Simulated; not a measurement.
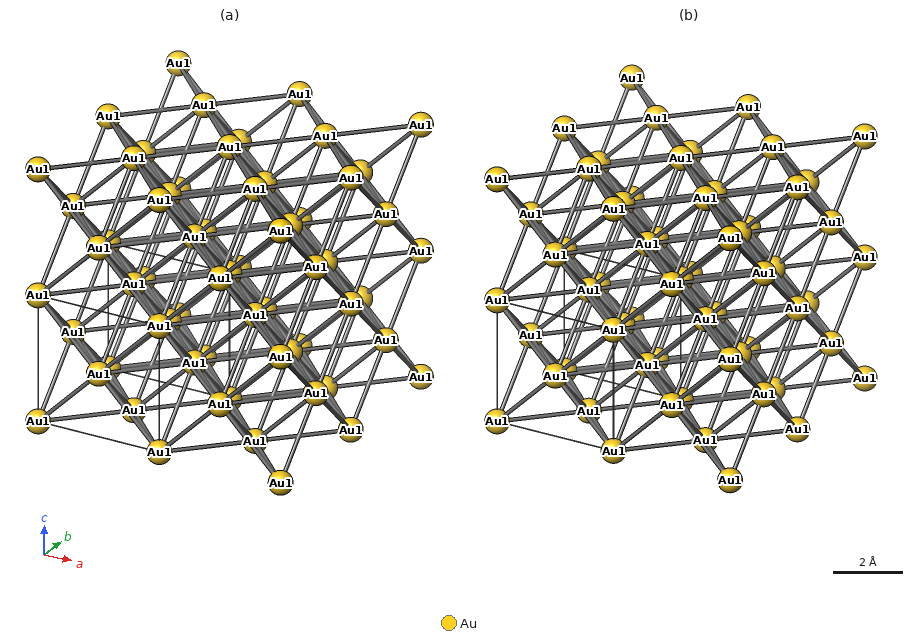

Left: a crystal of Au (set up in Fm-3m). Right: the same structure after one change, at the same scale. A ball-and-stick model of the conventional cell (4 times the calculation's cell), repeated 2 × 2 × 2 with one cell outlined, seen from a free direction. Lengths and directions refer to the drawn axes.

These are results of an electronic-structure code, DFT PBEsol, scalar-relativistic, plane waves, PAW, not measurements. (plane-wave cutoff 420 eV; k-point mesh 18 × 18 × 18; occupations gaussian; smearing width 0.1 eV; no spin polarisation)

The crystal is put under a hydrostatic pressure of 30 GPa. Cell and atoms are relaxed at that pressure.

Q: And its effect?

A: Energy change: +159 meV per atom. The pressure goes from 0.0 to 30.0 GPa. Both are metals. Cell: a = b = c 4.084 → 3.922 Å (−4.0 %). Volume −11.4 %. The atoms keep their places relative to the cell (all moves are under 0.005 Å). Some distances before and after: Au–Au 2.888 → 2.773 Å. The space group stays Fm-3m (No. 225).

Time and hardware: of two of the runs behind this, the shorter needed 14 s of wall time and the longer 18 s, on one thread of Intel Xeon Platinum 8259CL (Skylake/Cascade Lake). Among them: PBEsol cell relaxation, 14 s. The hosts were shared, and the program was a development build.
